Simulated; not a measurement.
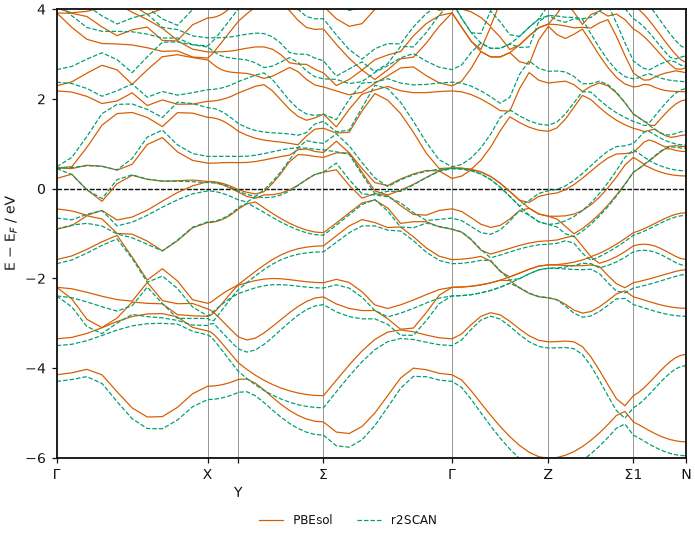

Band structures of Hf3Ge, space group I4/mmm, 4 atoms in the primitive cell (a = 4.188 Å, c = 9.276 Å (tetragonal axes)), by two methods on the same cell. Each is counted from its own Fermi level.

Q: How do the methods compare?

A: Both give a metal. Levels within 1 eV of the Fermi level in either run differ by 0.09 eV on average and by 0.29 eV at most (between Γ and Z). Filled levels 1 to 5 eV under it lie 0.16 eV higher on average in PBEsol than in r2SCAN.

Settings. PBEsol: all-electron LAPW, no spin polarisation, no spin-orbit coupling, 9×9×9 k mesh, Fermi-Dirac smearing of 0.05 eV. r2SCAN: all-electron LAPW, no spin polarisation, no spin-orbit coupling, 9×9×9 k mesh, Fermi-Dirac smearing of 0.05 eV.

In reduced coordinates of the cell that was run, X is (0, 0, 0.5), Y is (−0.102, 0.102, 0.5), Σ is (−0.301, 0.301, 0.301), Z is (0.5, 0.5, −0.5), Σ1 is (0.301, 0.699, −0.301) and N is (0, 0.5, 0). Bands are joined in order of energy. The cell is at −2 GPa in r2SCAN and −5 GPa in PBEsol. Spin-orbit coupling is left out, which matters for Hf. The cell comes from a database of computed structures, and whether it is the stable form of this composition wasn't checked.

Wall-clock times with 4 atoms in the input: PBEsol band structure, 86 s; r2SCAN band structure, 1.7 min. They ran on 2 threads of Arm Neoverse V2. Launch command: `dft run input.yaml --threads 2 --pin off --max-ram 8192MiB --backend cpu --events-out ev --progress --plain --runs-dir out`. Each time covers all that its run computed. The hosts were shared, so the times are rough. The program was a development build.
